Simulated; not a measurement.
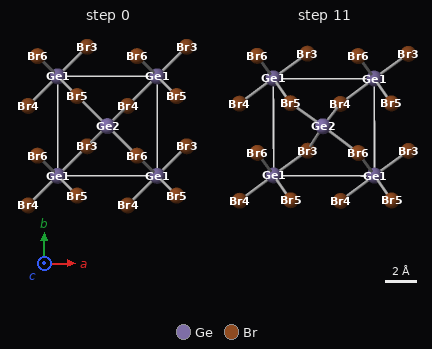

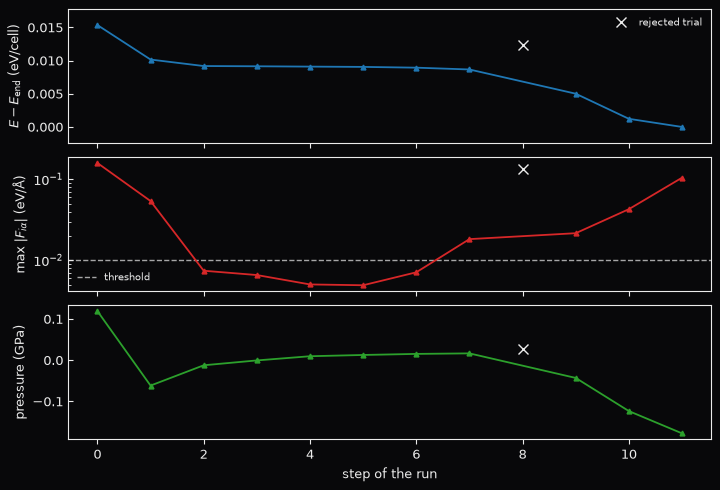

First and last geometry of a relaxation of a crystal of GeBr2 (set up in P1), with the history of the run. A ball-and-stick model of the cell of the calculation, seen along the c axis.

Theory: DFT PBEsol, scalar-relativistic, plane waves, PAW. Set-up: plane-wave cutoff 420 eV; k-point mesh 4 × 4 × 6; occupations gaussian; smearing width 0.05 eV; no spin polarisation; cell and atoms relaxed; force threshold 0.01 eV/Å; at most 80 steps.

Question: Did the run converge, and what did it change?

Answer: The run was cut off at its time limit before the relaxation converged, so the last structure is only a point on the way. The largest move relative to the cell is that of Br5, 0.39 Å along [−1 −2 0]. By element the largest moves are Br 0.39 Å, Ge 0.11 Å. The volume changes by −1.2 %, with a 6.617 → 6.713 Å (+1.4 %), b 6.617 → 6.452 Å (−2.5 %), c 4.044 → 4.041 Å (−0.1 %), γ 90.0° → 90.2°. Near-neighbour distances that change, for instance: Ge2–Br5 2.839 → 2.648 Å, Ge2–Br6 2.781 → 2.950 Å, Ge1–Br5 2.730 → 2.855 Å, Ge1–Br5 (another image) 2.738 → 2.841 Å. Bond angles that change, for instance: Ge1–Br5–Ge1 95.4° → 90.4°, Br5–Ge1–Br5 95.4° → 90.4°, Br3–Ge2–Br4 180.0° → 176.1°. The space group stays P1 (No. 1). The energy falls by 15.4 meV per cell of the calculation in 10 accepted moves (11 points after the start). Largest force component: 0.16 eV/Å at the start, 0.1 eV/Å at the end. Pressure: 0.12 GPa at the start and −0.18 GPa at the end. The line search rejected the trial step at point 8 of the run, counted from 0. Cost: 8 min on 1 thread of Arm Neoverse V1, with other jobs on the host, peak memory 0.51 GiB.

```tsv
step	E − E(0), meV/atom	largest force component, eV/Å	pressure, GPa	volume, Å³/atom	note
0	0.00	0.1596	0.12	29.516	
1	-0.87	0.0540	-0.06	29.552	
2	-1.03	0.0074	-0.01	29.527	
3	-1.04	0.0066	0.00	29.516	
4	-1.04	0.0050	0.01	29.506	
5	-1.05	0.0049	0.01	29.502	
6	-1.07	0.0071	0.02	29.496	
7	-1.12	0.0182	0.02	29.491	
8	-0.50	0.1355	0.03	29.471	rejected
9	-1.73	0.0216	-0.04	29.458	
10	-2.36	0.0428	-0.12	29.408	
11	-2.56	0.1050	-0.18	29.171
```
